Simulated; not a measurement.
## Run report: TaN, single-point calculation

System: TaN (slab, 14 atoms in the cell).
Method: DFT r2SCAN, scalar-relativistic, plane waves, PAW, no spin polarisation.

The structure derives from an entry of the Crystallography Open Database. It belongs to a series of runs on one base structure; here: (1 0 0) slab cut from the bulk. Figures and captions count atoms from 1; the log counts them from 0 in places.

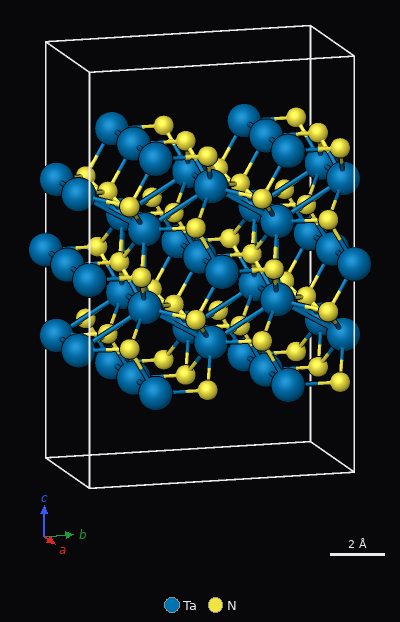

Figure 1. The structure as given in the input (ball-and-stick view of the 2 × 2 repeat of the cell, with the vacuum cut short, seen slightly off an axis).

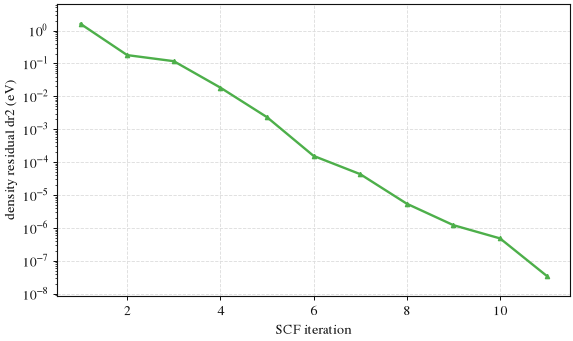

Figure 2. Convergence of the self-consistent field: density residual dr2 against the SCF iteration. The residual falls at every step.

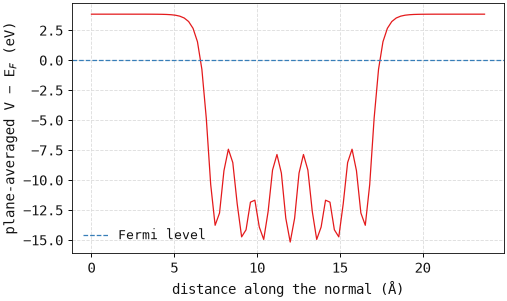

Figure 3. Plane average of the electrostatic potential energy of an electron across the cell, from the Fermi level. The vacuum level lies 3.85 eV above the Fermi level.

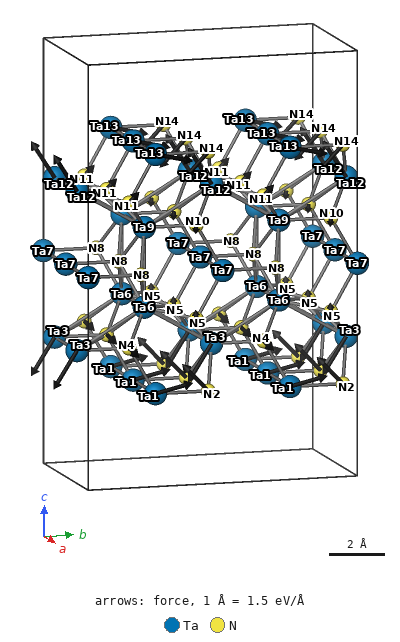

Figure 4. Forces on the atoms as black arrows (ball-and-stick view of the 2 × 2 repeat of the cell, with the vacuum cut short, seen slightly off an axis; atoms are numbered from 1 in the order of the input); the smallest are left out. The largest act on Ta3, Ta12 (2.54 eV/Å); Ta1, Ta13 (2.24 eV/Å); N2, N14 (2.21 eV/Å); N4, N11 (0.85 eV/Å). The geometry is not a stationary point of this energy.

These pictures come from the run below.

The input
```yaml
crystal:
  lattice:
    - [2.9103592733, 0.0, 0.0]
    - [0.0, 5.1996298254, 0.0]
    - [0.0, 0.0, 24.0060230381]
  atoms:
    - { symbol: Ta, position: [0.0, 0.5, 0.3124215947] }
    - { symbol: "N", position: [0.0, 0.8924063645, 0.3124215947] }
    - { symbol: Ta, position: [0.5, 0.0, 0.3749477298] }
    - { symbol: "N", position: [0.0, 0.3037968177, 0.3860285548] }
    - { symbol: "N", position: [0.0, 0.8037968177, 0.4263930399] }
    - { symbol: Ta, position: [0.5, 0.5, 0.4374738649] }
    - { symbol: Ta, position: [0.0, 0.0, 0.5] }
    - { symbol: "N", position: [0.0, 0.3924063645, 0.5] }
    - { symbol: Ta, position: [0.5, 0.5, 0.5625261351] }
    - { symbol: "N", position: [0.0, 0.8037968177, 0.5736069601] }
    - { symbol: "N", position: [0.0, 0.3037968177, 0.6139714452] }
    - { symbol: Ta, position: [0.5, 0.0, 0.6250522702] }
    - { symbol: Ta, position: [0.0, 0.5, 0.6875784053] }
    - { symbol: "N", position: [0.0, 0.8924063645, 0.6875784053] }
basis:
  ecutwfc: 500
kpoints:
  mp_grid: { grid: [12, 7, 1] }
hamiltonian:
  xc: r2scan
scf:
  occupations: { method: gaussian, width: 0.1 }
output:
  forces: true
  stress: true
  eigenvalues: true
efield:
  axis: 3
  dipole_correction: true
  ramp_width: 0.04
```

Launched with:
```bash
dft run input.yaml --threads 1 --pin off --max-ram 2560MiB --backend cpu --events-out ev --progress --plain --runs-dir out
```

Output
```
Engine: dft, x86_64-unknown-linux-gnu
Pseudopotentials: kind: paw
Pseudopotential: Ta, paw, valence charge 13, recommended cutoff 500 eV (meta_gga), Ta.paw
Pseudopotential: N, paw, valence charge 5, recommended cutoff 500 eV (meta_gga), N.paw
Functional definition: r2SCAN
  parameter k0 = 0.174
  parameter k1 = 0.065
  parameter a1 = 4.9479
  exchange = r2scan_x(k0 = k0, k1 = k1, a1 = a1)
  correlation = r2scan_c
Crystal: 14 atoms, lattice volume = 363.278 Å³
Basis set: ecut = 500 eV, 9263 PW (Γ), exchange–correlation on 96×160×720 points (64 copies of the dense FFT grid, shifted against one another)
Bands: 77, of which v1, the nominal top of the filled ones, is band 63 counted from 1 (62 counted from 0)
Symmetry: 2 space group operations
k-points: 28 of 84 (time reversal used)
Non-local potential: Ta, projectors of the file, l = 0: 3, l = 1: 2, l = 2: 2, l = 3: 1
Non-local potential: N, projectors of the file, l = 0: 2, l = 1: 2, l = 2: 1
PAW form: soft (Blöchl's): semilocal exchange-correlation on the pseudo side does not see the compensation charge
PAW frozen core: Ta, regenerated for the run's functional (the file was generated under x = pbe(κ = 0.804, μ = 0.2195149727645171), c = pbe(β = 0.06672455060314922))
PAW frozen core: N, regenerated for the run's functional (the file was generated under x = pbe(κ = 0.804, μ = 0.2195149727645171), c = pbe(β = 0.06672455060314922))
PAW one-centre angular grid: Ta, 590 points (default); XC on 160 Gauss nodes
PAW one-centre angular grid: N, 302 points (default); XC on 160 Gauss nodes
Initial density: superposition of atomic densities (neutral atoms: chi_scale 0, normalization atom), corrected by the library's trained network
Initial wavefunctions: pseudopotential atomic-orbital guess
Functional: x = r2scan, c = r2scan; τ floored in thin density (d = 2e-4 eV/Å³)
SCF iter   1: F=—  HF=-72315.169527 eV  |F-HF|=—  |Δ(HF+E_count)|=         —  Δρ=1.06e-2  dr2=1.59e0  dr2_τ=9.72e-1  ethr=1.77e-3  p=0.000 e·Å  D=1.65e-13 V/Å  ΔV_dip=-0.00 eV  dr2_dipole=3.79e-7  V_vac-E_F(+/−)=4.52/4.52 eV  ⟨swp⟩=9.1  Hψ=11359  notcnv=0
efield: sawtooth ramp at fractional position 0.9800 (placed from the atoms, in the widest stretch of the axis that holds none; the zero of the levels goes with the place), width 0.0400; the density the first Hamiltonian is built on has a dipole p = 0.000 e·Å; the dipole correction subtracts the counter field D = 1.65e-13 V/Å, which shifts the + side's vacuum level by -0.00 eV against the − side's; the planar-averaged density in the ramp window peaks in size at 2.9e-5 e/Å³
preconditioner: auto → LDOS  [metal: Δε(μ)=0.042 eV  Ē_g=9.220 eV  σ=0.100 eV  W_gap=0.23  n_scr=56 (ndim 8)  ℏωp=16.3 eV  f_vac=0.487  D(μ)=4.21/eV (n_scr^D=24)  β→1.0]
SCF iter   2: F=—  HF=-72315.533996 eV  |F-HF|=—  |Δ(HF+E_count)|=   3.64e-1  Δρ=5.96e-3  dr2=1.79e-1  dr2_τ=2.22e-2  ethr=1.26e-3  p=-0.000 e·Å  D=-1.03e-5 V/Å  ΔV_dip=0.00 eV  dr2_dipole=5.91e-7  V_vac-E_F(+/−)=3.94/3.94 eV  ⟨swp⟩=3.1  Hψ=3516  notcnv=0  defer=199
SCF iter   3: F=—  HF=-72315.538671 eV  |F-HF|=—  |Δ(HF+E_count)|=   4.67e-3  Δρ=4.32e-3  dr2=1.17e-1  dr2_τ=1.03e-2  ethr=1.42e-4  p=-0.000 e·Å  D=-5.21e-6 V/Å  ΔV_dip=0.00 eV  dr2_dipole=4.41e-8  V_vac-E_F(+/−)=3.98/3.98 eV  ⟨swp⟩=2.6  Hψ=3763  notcnv=0  defer=199
SCF iter   4: F=—  HF=-72315.520986 eV  |F-HF|=—  |Δ(HF+E_count)|=   1.77e-2  Δρ=1.16e-3  dr2=1.84e-2  dr2_τ=6.83e-4  ethr=9.28e-5  p=-0.000 e·Å  D=-3.07e-6 V/Å  ΔV_dip=0.00 eV  dr2_dipole=1.16e-8  V_vac-E_F(+/−)=3.94/3.94 eV  ⟨swp⟩=2.0  Hψ=3164  notcnv=0  defer=195
SCF iter   5: F=—  HF=-72315.519643 eV  |F-HF|=—  |Δ(HF+E_count)|=   1.34e-3  Δρ=4.37e-4  dr2=2.33e-3  dr2_τ=9.86e-5  ethr=1.46e-5  p=-0.000 e·Å  D=-1.33e-6 V/Å  ΔV_dip=0.00 eV  dr2_dipole=3.72e-9  V_vac-E_F(+/−)=3.89/3.89 eV  ⟨swp⟩=2.0  Hψ=2922  notcnv=0  defer=187
SCF iter   6: F=—  HF=-72315.519632 eV  |F-HF|=—  |Δ(HF+E_count)|=   1.10e-5  Δρ=1.74e-4  dr2=1.55e-4  dr2_τ=1.57e-5  ethr=1.85e-6  p=-0.000 e·Å  D=-9.01e-7 V/Å  ΔV_dip=0.00 eV  dr2_dipole=1.58e-9  V_vac-E_F(+/−)=3.87/3.87 eV  ⟨swp⟩=2.1  Hψ=2979  notcnv=0  defer=187
SCF iter   7: F=—  HF=-72315.519748 eV  |F-HF|=—  |Δ(HF+E_count)|=   1.16e-4  Δρ=6.28e-5  dr2=4.33e-5  dr2_τ=1.53e-6  ethr=1.23e-7  p=-0.000 e·Å  D=-4.32e-7 V/Å  ΔV_dip=0.00 eV  dr2_dipole=3.68e-10  V_vac-E_F(+/−)=3.86/3.86 eV  ⟨swp⟩=3.1  Hψ=3390  notcnv=0  defer=187
SCF iter   8: F=—  HF=-72315.519721 eV  |F-HF|=—  |Δ(HF+E_count)|=   2.65e-5  Δρ=2.29e-5  dr2=5.47e-6  dr2_τ=2.68e-7  ethr=3.43e-8  p=-0.000 e·Å  D=-5.40e-8 V/Å  ΔV_dip=0.00 eV  dr2_dipole=1.59e-11  V_vac-E_F(+/−)=3.85/3.85 eV  ⟨swp⟩=2.7  Hψ=2835  notcnv=0  defer=187
SCF iter   9: F=—  HF=-72315.519724 eV  |F-HF|=—  |Δ(HF+E_count)|=   2.85e-6  Δρ=1.36e-5  dr2=1.22e-6  dr2_τ=7.42e-8  ethr=4.34e-9  p=0.000 e·Å  D=5.83e-9 V/Å  ΔV_dip=-0.00 eV  dr2_dipole=2.05e-13  V_vac-E_F(+/−)=3.85/3.85 eV  ⟨swp⟩=3.2  Hψ=3609  notcnv=0  defer=187
SCF iter  10: F=—  HF=-72315.519725 eV  |F-HF|=—  |Δ(HF+E_count)|=   7.31e-7  Δρ=8.52e-6  dr2=4.84e-7  dr2_τ=4.41e-8  ethr=9.69e-10  p=-0.000 e·Å  D=-5.59e-10 V/Å  ΔV_dip=0.00 eV  dr2_dipole=1.18e-12  V_vac-E_F(+/−)=3.85/3.85 eV  ⟨swp⟩=3.1  Hψ=3349  notcnv=0  defer=187
SCF iter  11: F=-72315.519725 eV  HF=-72315.519725 eV  |F-HF|=1.12e-8  |Δ(HF+E_count)|=   9.53e-8  Δρ=2.59e-6  dr2=3.53e-8  dr2_τ=4.04e-9  ethr=7.94e-11  p=-0.000 e·Å  D=-1.41e-9 V/Å  ΔV_dip=0.00 eV  dr2_dipole=4.47e-13  V_vac-E_F(+/−)=3.85/3.85 eV  ⟨swp⟩=17.0  Hψ=12884  notcnv=0
SCF 1 converged in 11 iterations: F = -72315.519725 eV  dr2 = 3.53e-8
  greatest PAW one-centre occupation: 0.998 electrons in one spin orbital (limit 2), on the Ta atom at site 6 (counted from 0), in its partial waves of l = 0
SCF converged after 11 iterations
Free energy (F): -72315.519725 eV
Harris-Foulkes:  -72315.519725 eV  (|F-HF|=1.12e-8)
Internal energy: -72315.497894 eV  (E = F + TS)
E sigma→0 (E₀):  -72315.508810 eV
Entropy (-TS):   -0.021831 eV (-1.559 meV/atom)
Fermi energy:    6.199780 eV
Dipole field:    D = -0.000001 V/Å  (p = -0.000001 e·Å, saw-weighted, corrected)
Work function:   Φ+ = 3.8489 eV   Φ− = 3.8488 eV
Levels:          The Fermi level and band energies are counted from a zero that moves with the ramp; work functions are not
--- Per-component energies (eV) ---
  E_band       = -2228.887785
  E_kinetic    = 3481.947778
  E_local      = -125875.963403  (includes V_loc(G=0)·N_el)
  E_nonlocal   = 417.651291
  E_hartree    = 61379.342128
  E_xc         = -1847.514379
  E_vxc        = -2142.958190  (∫ρ·V_xc dr)
  E_paw        = -59862.054294  (= ΣΔE_a)
  E_vpaw       = -979.757564  (= ΣTr[D̂ρ^β])
  E_aug_tail   = 0.000691  (compensation charges beyond the density's cutoff)
  E_vtau       = 111.524977  (kinetic-family band-sum trace: ∫τ·v_τ [+ j·A + Jᵃ·Aᵃ] dr)
  E_efield     = 0.000000  (sawtooth field / dipole correction)
  E_vefield    = 0.000000  (∫n·V_field dr)
  E_ewald      = 49996.593207
  E_core_change = -5.500914  (= ΣΔE_core)
  E_smearing   = -0.021831  (= −TS)
  E_closure    = 0.000000  (closes the sum)
  Σ components = -72315.519725   (vs F -72315.519725, Δ=0.00e0)
--- Forces (eV/Å), atoms counted from 1 ---
  atom   1  Ta     0.00000000     2.18322873     0.49562994
  atom   2  N      0.00000000    -1.52466370     1.60158183
  atom   3  Ta     0.00000000    -1.37160590    -2.13906057
  atom   4  N      0.00000000     0.60985021    -0.59886799
  atom   5  N      0.00000000    -0.04513586     0.51879842
  atom   6  Ta     0.00000000     0.29040158     0.25574090
  atom   7  Ta     0.00000000    -0.19855577     0.00000005
  atom   8  N      0.00000000    -0.08576115    -0.00000059
  atom   9  Ta     0.00000000     0.29040171    -0.25574063
  atom  10  N      0.00000000    -0.04513542    -0.51879812
  atom  11  N      0.00000000     0.60984968     0.59886845
  atom  12  Ta     0.00000000    -1.37160544     2.13906039
  atom  13  Ta     0.00000000     2.18322844    -0.49562994
  atom  14  N      0.00000000    -1.52466392    -1.60158166
  max |Σ_I F_I| component: 1.67e-4 eV/Å
--- Stress (GPa, compression-positive) ---
       -1.528108       0.000000       0.000000
        0.000000      -7.311232      -0.000000
        0.000000      -0.000000      -2.367697
  P = ⅓ Tr σ = -3.7357 GPa (-37.357 kbar)
--- Band table (eV; the first three rows and the last of 28) ---
  k-point 0: bands = ["-64.7674", "-64.7515", "-64.4886", "-64.4885", "-64.3514", "-64.3514", "-64.1182", "-30.9298", "-30.9221", "-30.8725", "-30.6390", "-30.4854", "-30.4802", "-30.4437", "-30.4189", "-30.3804", "-30.3555", "-30.3511", "-30.3181", "-30.1776", "-30.1685", "-30.1189", "-30.1019", "-30.0280", "-30.0271", "-29.5881", "-29.5881", "-29.5213", "-12.5026", "-11.8508", "-10.6727", "-10.2194", "-10.1410", "-8.7463", "-8.7069", "-2.6998", "-2.3187", "-1.2910", "-1.2158", "-0.4915", "-0.2670", "0.1136", "0.5654", "0.5947", "0.7091", "1.3486", "1.4103", "1.6968", "1.7362", "1.9224", "2.0714", "2.2685", "2.3394", "2.6693", "2.7346", "3.1263", "3.1432", "4.1172", "4.1826", "4.2988", "4.3430", "5.1556", "6.1005", "6.1278", "6.2984", "6.5160", "6.7834", "7.5682", "7.6687", "7.9235", "8.3120", "8.4649", "8.7525", "8.8601", "8.9130", "9.2038", "9.2879"]
  k-point 1: bands = ["-64.7672", "-64.7513", "-64.4887", "-64.4886", "-64.3515", "-64.3515", "-64.1183", "-30.9437", "-30.9011", "-30.8681", "-30.6526", "-30.4886", "-30.4831", "-30.4561", "-30.4254", "-30.3545", "-30.3430", "-30.3349", "-30.3173", "-30.1851", "-30.1763", "-30.1353", "-30.0986", "-30.0287", "-30.0278", "-29.5884", "-29.5883", "-29.5216", "-12.4112", "-11.7792", "-10.7000", "-10.2806", "-10.2447", "-8.7241", "-8.6950", "-2.6318", "-2.2405", "-1.4250", "-1.2951", "-0.5246", "-0.4258", "0.1702", "0.5760", "0.6353", "0.7404", "1.2001", "1.4564", "1.6230", "1.7087", "1.9516", "2.0751", "2.2566", "2.3103", "2.7421", "2.8268", "3.0165", "3.1567", "4.0171", "4.1088", "4.1423", "4.2315", "5.0923", "5.7007", "6.2949", "6.4262", "6.9824", "7.3386", "7.6889", "7.8425", "8.0118", "8.1642", "8.4503", "8.5198", "8.9052", "8.9356", "9.2146", "9.3621"]
  k-point 2: bands = ["-64.7668", "-64.7509", "-64.4889", "-64.4888", "-64.3516", "-64.3516", "-64.1183", "-30.9696", "-30.8527", "-30.8519", "-30.6983", "-30.4984", "-30.4719", "-30.4593", "-30.4231", "-30.3520", "-30.3153", "-30.3082", "-30.3073", "-30.2104", "-30.1937", "-30.1533", "-30.0977", "-30.0300", "-30.0293", "-29.5889", "-29.5889", "-29.5223", "-12.1575", "-11.5748", "-10.8662", "-10.5177", "-10.3601", "-8.6753", "-8.6674", "-2.4739", "-2.0208", "-1.7362", "-1.4475", "-0.8679", "-0.3129", "-0.0246", "0.5600", "0.7540", "0.8810", "0.8903", "1.4324", "1.5601", "1.8099", "1.8894", "2.0416", "2.2268", "2.4585", "2.7205", "2.7454", "3.1291", "3.2142", "3.7062", "4.0551", "4.0749", "4.0902", "4.7641", "5.1350", "6.4814", "6.5859", "7.7046", "7.9276", "8.1050", "8.2276", "8.2389", "8.3113", "8.5988", "8.8124", "8.9766", "9.0219", "9.2271", "9.4409"]
  k-point 27: bands = ["-64.7195", "-64.7043", "-64.4429", "-64.4429", "-64.3090", "-64.3090", "-64.0743", "-31.2163", "-31.1308", "-30.8724", "-30.8634", "-30.7987", "-30.6842", "-30.6384", "-30.5682", "-30.4138", "-30.4129", "-30.3639", "-30.2998", "-30.2582", "-30.2531", "-30.2074", "-30.1640", "-30.1611", "-30.1573", "-30.1532", "-30.1079", "-30.1022", "-10.9490", "-10.6940", "-10.6501", "-10.4062", "-10.3057", "-8.2148", "-8.2143", "-2.3524", "-1.6786", "-1.4546", "-1.3943", "-1.2876", "-1.2697", "-0.6758", "-0.6266", "-0.5883", "-0.0226", "0.1228", "0.6094", "0.6802", "1.1352", "1.1764", "1.8693", "2.0535", "2.6991", "2.7225", "3.3562", "3.6812", "3.7243", "3.7604", "4.0749", "4.4507", "5.1913", "5.9496", "5.9720", "6.8505", "7.0772", "7.9440", "7.9718", "8.3014", "8.7295", "8.8708", "8.8954", "9.5821", "9.8318", "9.9765", "10.0350", "10.1848", "10.5176"]
```

Key numbers

| quantity | value |
| --- | --- |
| outcome | converged |
| electrons treated | 126 |
| free energy | −72315.5197 eV |
| work function, top face | 3.85 eV |
| work function, bottom face | 3.85 eV |
| Fermi energy | 6.200 eV |
| gap on the k-point mesh | none (metallic) |
| work function (upper face) | 3.85 eV |
| largest force (length of the vector) | 2.541 eV/Å |
| hardware | 1 thread of Intel Xeon @ 2.50GHz (Skylake/Cascade Lake), 189 GiB of memory available, shared host |
| wall time | 6.3 min |
| peak memory | 1.4 GiB |

Remarks

Spin–orbit coupling is left out, which matters for Ta.
